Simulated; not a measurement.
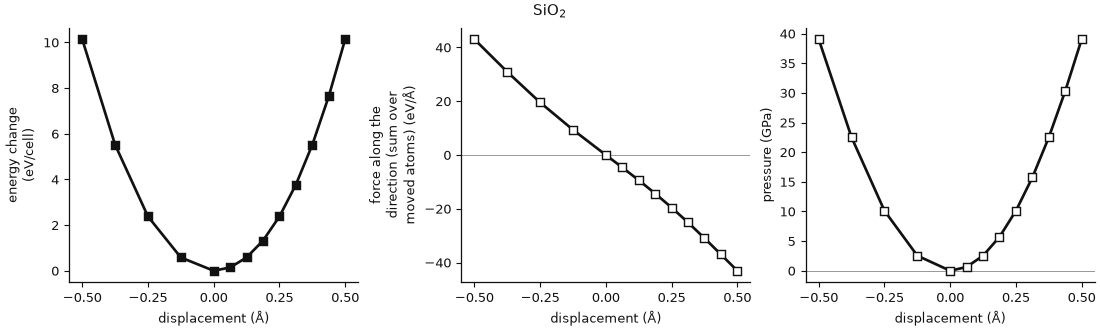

The plot gives the computed energy change, force along the direction (sum over moved atoms) and pressure against displacement for SiO₂, space group I-42d (No. 122).

Cell as given: a = 5.040 Å, b = 5.040 Å, c = 5.040 Å, α = 121.51°, β = 121.51°, γ = 87.41°; 6 atoms.

Method: all atoms of one element of a crystal moved along a line, all else fixed, by plane-wave density functional theory with PAW datasets, free energies less that of the undisturbed cell, pressure positive in compression; scalar-relativistic. Level: LDA, no spin polarisation.

- wave cutoff: 420 eV
- k mesh: 8×8×8
- occupations: Gaussian
- smearing width: 0.05 eV
- k shift: (0, 0, 0) (mesh steps)
- start: relaxed
- moved element: O
- direction: (0.7071, −0.7071, 0) (Cartesian unit vector)

The points at displacement −0.375, −0.125, 0.25 and 0.5 follow from computed ones by symmetry.

The numbers behind the figure:

```json
{"displacement (Å)": "-0.5000", "energy change (eV/cell)": "10.1", "force along the direction (sum over moved atoms) (eV/Å)": "43.0", "pressure (GPa)": "39.1"}
{"displacement (Å)": "-0.3750", "energy change (eV/cell)": "5.5", "force along the direction (sum over moved atoms) (eV/Å)": "30.9", "pressure (GPa)": "22.5"}
{"displacement (Å)": "-0.2500", "energy change (eV/cell)": "2.4", "force along the direction (sum over moved atoms) (eV/Å)": "19.5", "pressure (GPa)": "10.1"}
{"displacement (Å)": "-0.1250", "energy change (eV/cell)": "0.6", "force along the direction (sum over moved atoms) (eV/Å)": "9.4", "pressure (GPa)": "2.5"}
{"displacement (Å)": "0.0000", "energy change (eV/cell)": "0.0", "force along the direction (sum over moved atoms) (eV/Å)": "0.0", "pressure (GPa)": "0.0"}
{"displacement (Å)": "0.0625", "energy change (eV/cell)": "0.1", "force along the direction (sum over moved atoms) (eV/Å)": "-4.6", "pressure (GPa)": "0.6"}
{"displacement (Å)": "0.1250", "energy change (eV/cell)": "0.6", "force along the direction (sum over moved atoms) (eV/Å)": "-9.4", "pressure (GPa)": "2.5"}
{"displacement (Å)": "0.1875", "energy change (eV/cell)": "1.3", "force along the direction (sum over moved atoms) (eV/Å)": "-14.3", "pressure (GPa)": "5.7"}
{"displacement (Å)": "0.2500", "energy change (eV/cell)": "2.4", "force along the direction (sum over moved atoms) (eV/Å)": "-19.5", "pressure (GPa)": "10.1"}
{"displacement (Å)": "0.3125", "energy change (eV/cell)": "3.8", "force along the direction (sum over moved atoms) (eV/Å)": "-25.1", "pressure (GPa)": "15.7"}
{"displacement (Å)": "0.3750", "energy change (eV/cell)": "5.5", "force along the direction (sum over moved atoms) (eV/Å)": "-30.9", "pressure (GPa)": "22.5"}
{"displacement (Å)": "0.4375", "energy change (eV/cell)": "7.6", "force along the direction (sum over moved atoms) (eV/Å)": "-37.0", "pressure (GPa)": "30.3"}
{"displacement (Å)": "0.5000", "energy change (eV/cell)": "10.1", "force along the direction (sum over moved atoms) (eV/Å)": "-43.0", "pressure (GPa)": "39.1"}
```

Time and hardware: 9 of the runs behind this (LDA single point; inputs of 6 atoms) took 8.9 to 15 s of wall time each (median 12 s), on 1 to 2 threads of Intel Xeon 6975P-C (Granite Rapids) or Intel Xeon at 2.5 GHz (Skylake/Cascade Lake). Launch command of the longest: `dft run input.yaml --threads 1 --pin off --max-ram 2560MiB --backend cpu --events-out ev --progress --plain --runs-dir out`. The hosts were shared with other jobs. The program was a development build.
